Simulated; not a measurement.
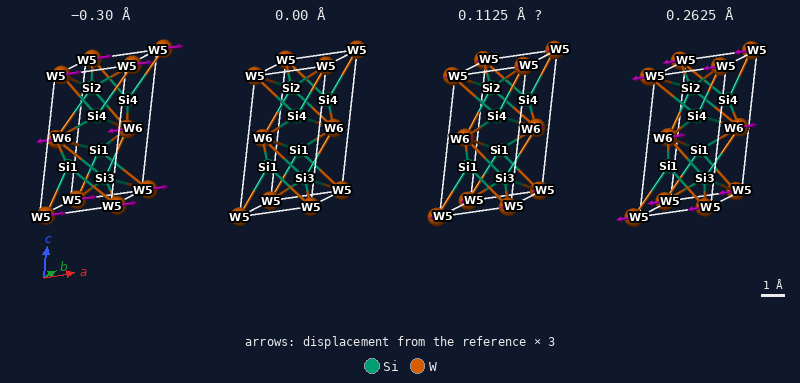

Crystalline Si2W (I4/mmm): a normal mode of wave vector (0, 1/2, 0) of the primitive cell, folded into a doubled cell, is frozen in with the cell fixed, the amplitude being the largest displacement of an atom. The picture is a ball-and-stick view of the cell of the calculation, seen slightly off an axis. Purple arrows: displacements from the reference.

These are results of an electronic-structure code, DFT PBEsol, scalar-relativistic, plane waves, PAW, not measurements. (plane-wave cutoff 420 eV; k-point mesh 16 × 16 × 16; occupations gaussian; smearing width 0.15 eV; no spin polarisation). Energies (free energies at the smearing named) are counted from the relaxed crystal.

| largest displacement (Å) | ΔE (meV/cell) |
| --- | --- |
| −0.3000 | 1311 |
| −0.1500 | 301 |
| 0.0000 | 0 |
| 0.0375 | 18 |
| 0.0750 | 72 |
| 0.1125 | ? |
| 0.1875 | 481 |
| 0.2250 | 708 |
| 0.2625 | 984 |

One row is withheld. What is its energy?

A straight line between the two neighbours gives 208 meV/cell. A cubic through the four nearest rows (0.0375, 0.0750, 0.1875, 0.2250) gives, with Lagrange weights, (−0.3000)(18) + (1.0000)(72) + (0.5000)(481) + (−0.2000)(708) = 166 meV/cell. The calculation gives 165 meV/cell, so the cubic is 1 meV/cell too high and the straight line 43 meV/cell too high, as the curve bends upwards here.

The whole profile:

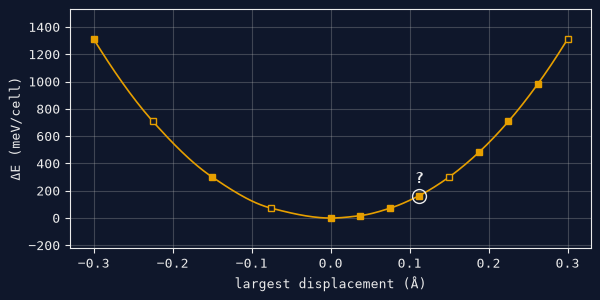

Wall times, where recorded: PBEsol single point (9 runs, 6 atoms), 28 to 31 s each; PBEsol phonon run, 6.3 min. They ran on 2 threads of AMD EPYC 9R45 (Zen 5). Launch command: `dft run input.yaml --threads 2 --pin off --max-ram 5120MiB --backend cpu --events-out ev --progress --plain --runs-dir out`. This isn't a like-for-like benchmark. The hosts were shared, and the program was a development build.
